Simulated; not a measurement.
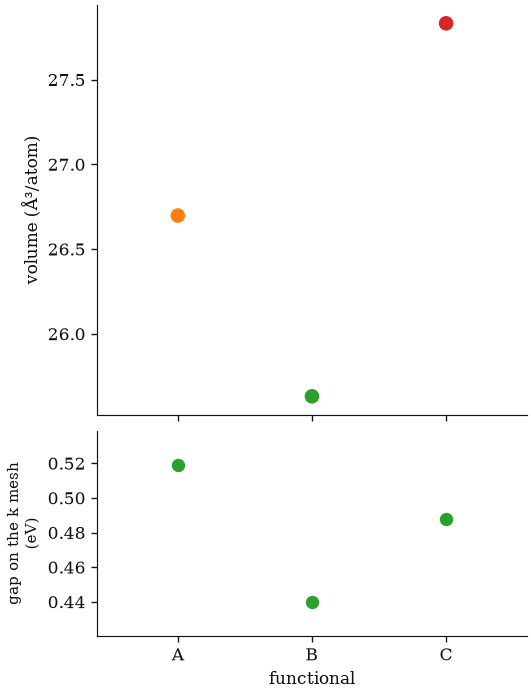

The plot gives the computed volume by functional, with the gap on the k mesh below, for SnSe, space group Fm-3m (No. 225). The labels are replaced by letters. In alphabetical order the cases are: LDA; PBE; PBE+D3(BJ).

Starting cell:
```
Sn Se
1.0
     0.00000    3.01000    3.01000
     3.01000    0.00000    3.01000
     3.01000    3.01000    0.00000
Sn Se
1 1
Direct
  0.00000 0.00000 0.00000
  0.50000 0.50000 0.50000
```

Calculation: volume and cell lengths of one structure relaxed by several density functionals; plane waves with PAW datasets, Γ-centred k mesh. All runs: no spin polarisation.

```
       setting     value
   occupations  Gaussian
smearing width   0.02 eV
```

The space group named is that of the starting cell.

Q: Which letter stands for which functional?

A: A: PBE+D3(BJ) (26.7 Å³/atom); B: LDA (25.6 Å³/atom); C: PBE (27.8 Å³/atom).

Limits of the calculation: a crossing between the sampled k points may be missed.

Wall time of the runs with 2 atoms in the input, where recorded: PBE+D3(BJ) cell relaxation, 12 s; LDA cell relaxation, 13 s; PBE cell relaxation, 14 s. They ran on one thread of Arm Neoverse V2. Each time covers all that its run computed. The hosts were shared, and the program was a development build.
